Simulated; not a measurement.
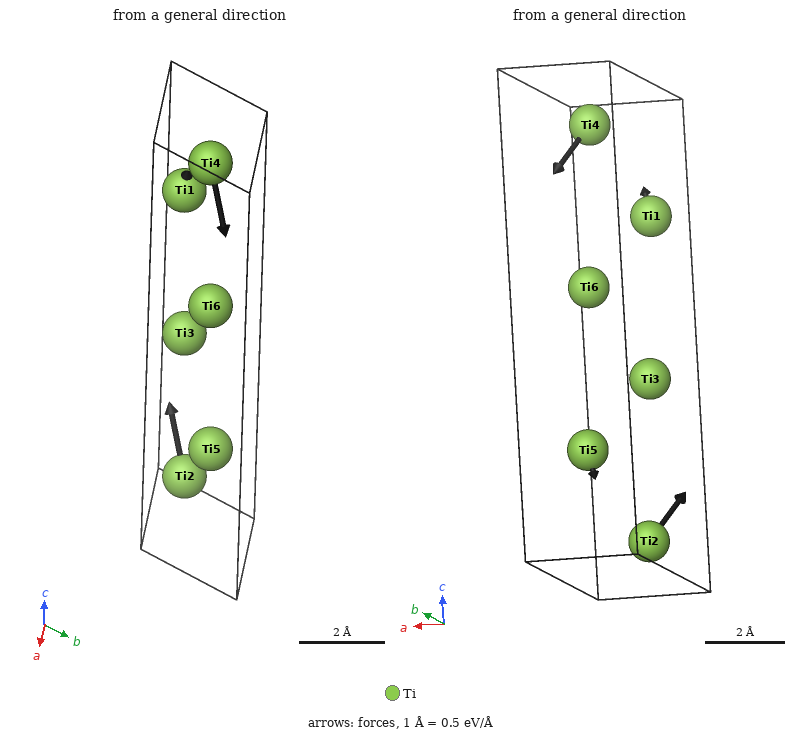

Spheres-only representation of a periodic structure, projected from two general directions. Thin lines show the simulation cell, with boundary atoms drawn in all their periodic places. The arrows are the computed forces on the atoms.

System: Ti. The calculation used an electronic-structure code, DFT PBEsol, scalar-relativistic, plane waves, PAW, with a kinetic-energy cutoff of 420 eV, a 23×23×5 grid in reciprocal space, Gaussian smearing of 0.15 eV, no spin polarisation.

Do the forces show a relaxed structure?

No. The atoms still feel forces of up to about 0.68 eV/Å, far above a usual threshold of 0.01 to 0.03 eV/Å.

Which atom carries the strongest force?

Ti2 and Ti4, about 0.68 eV/Å.

The structure comes from a structure as deposited in the Crystallography Open Database. The cell was then strained or its atoms displaced on purpose. The program was used for an electronic-structure calculation on it.

The PBEsol single point behind this (6 atoms in its input) took 94 s of wall time on 2 threads of Intel Xeon Platinum 8259CL (Skylake/Cascade Lake), with a peak memory of 2 GiB. The host was shared with other jobs. The program was a development build.
